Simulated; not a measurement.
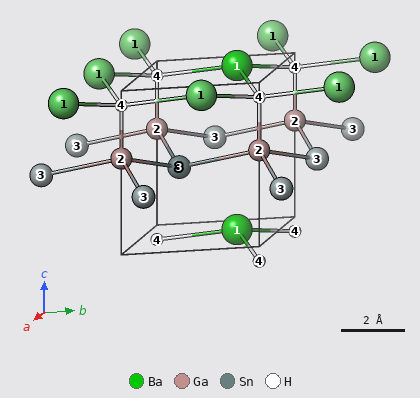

*The structure as given in the input (ball-and-stick view of the cell of the calculation, seen slightly off an axis; neighbours outside the cell are drawn fainter; atoms are numbered from 1 in the order of the input).*

## BaGaSnH: single-point calculation

System: BaGaSnH (4 atoms in the cell).
Method: DFT, PBE, plane waves, PAW.

The structure derives from an entry of the Crystallography Open Database.

## The input
```yaml
crystal:
  lattice:
    - [4.5971198945, 0.0, 0.0]
    - [-2.2985599472, 3.9812226129, 0.0]
    - [0.0, 0.0, 5.3919653045]
  atoms:
    - { symbol: Ba, position: [0.3333333333, 0.6666666667, -0.0002322293] }
    - { symbol: Ga, position: [0.0, 0.0, 0.587127356] }
    - { symbol: Sn, position: [0.6666666667, 0.3333333333, 0.4579025467] }
    - { symbol: H, position: [0.0, 0.0, 0.9115023267] }
basis:
  ECUTWFC: 420
kpoints:
  mp_grid: { grid: [12, 12, 8] }
hamiltonian:
  xc: pbe
scf:
  occupations: { method: gaussian, width: 0.01 }
  max_iter: 75
output:
  forces: true
  eigenvalues: true
  stress: true
```

Hardware: 1 thread of Arm Neoverse V1, 24 GiB of memory available, shared host.

Command:
```bash
dft run input.yaml --threads 1 --pin off --max-ram 2560MiB --backend cpu --events-out ev --progress --plain --runs-dir out
```

## What the program printed
```
Error: YAML parse error: error: line 12 column 3: unknown field `ECUTWFC`, expected one of ecutwfc, ecutrho_ratio, smooth_cutoff_half_width, xc_grid, low_memory, fft_grid_basis, precision, gaussian, splines
  --> <input>:12:3
   |
10 |     - { symbol: H, position: [0.0, 0.0, 0.9115023267] }
11 | basis:
12 |   ECUTWFC: 420
   |   ^ unknown field `ECUTWFC`, expected one of ecutwfc, ecutrho_ratio, smooth_cutoff_half_width, xc_grid, low_memory, fft_grid_basis, precision, gaussian, splines
13 | kpoints:
14 |   mp_grid: { grid: [12, 12, 8] }
   |
```

## Outcome

| quantity | value |
| --- | --- |
| outcome | refused by the program |
| space group (tolerance 0.01 Å) | P3m1 (156) |

## Diagnosis

A setting was made wrong on purpose: a misspelt key (`basis.ecutwfc`). The program refused the input: “YAML parse error: error: line 12 column 3: unknown field `ECUTWFC`, expected one of ecutwfc, ecutrho_ratio, smooth_cutoff_half_width, xc_grid, low_memory, fft_grid_basis, precision, gaussian, splines --> <input>:12:3 | 10 | - { symbol: H, position: [0.0, 0.0, 0.9115023267] } 11 | basis: 12 | ECUTWFC: 420 | ^ unknown …”

Time and hardware: the run behind this (4 atoms in its input) lasted 0.02 s of wall time on one thread of Arm Neoverse V1. The machine was shared, so the time is rough. The program was a development build.
